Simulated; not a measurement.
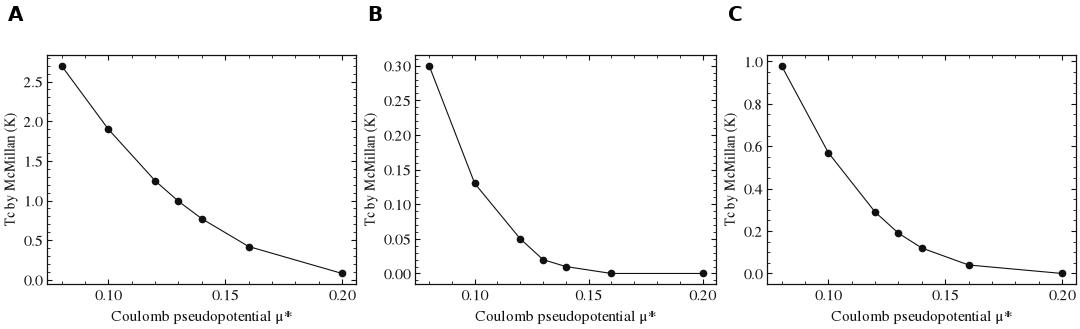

Each panel shows the Tc by McMillan against Coulomb pseudopotential μ* for one of these solids: LaC₂, Immm (No. 71), 17.0 Å³/atom; Mo, Im-3m (No. 229), 15.3 Å³/atom; W, Im-3m (No. 229), 15.7 Å³/atom.

Calculation: plane-wave density functional theory, PAW datasets, Methfessel-Paxton smearing 0.2 eV: electron-phonon coupling from a displaced supercell and closed forms of the transition temperature against the Coulomb pseudopotential; spin fluctuations left out. Level: PBEsol, no spin polarisation.

Question: Which panel belongs to which solid?

Answer: A is Mo (Tc by McMillan from 0.08 K to 2.70 K); B is W (Tc by McMillan from 0.00 K to 0.30 K); C is LaC₂ (Tc by McMillan from 0.00 K to 0.98 K).

For LaC₂, limits of the calculation: no spin-orbit coupling, which matters for these elements; not converged in the fine mesh; small supercell, couplings not converged in it.

For Mo, limits of the calculation: not converged in the fine mesh; small supercell, couplings not converged in it.

For W, limits of the calculation: no spin-orbit coupling, which matters for these elements; not converged in the fine mesh; small supercell, couplings not converged in it.

Cost: 3 timed runs behind this (PBEsol phonon) took 2.3 to 8.8 min of wall time each, on 8 threads of various Arm Neoverse and Intel Xeon processors. Launch command: `dft run input.yaml --threads 8 --pin off --max-ram 15360MiB --backend cpu --events-out ev --progress --plain --runs-dir out`. The hosts were shared, and the program was a development build.
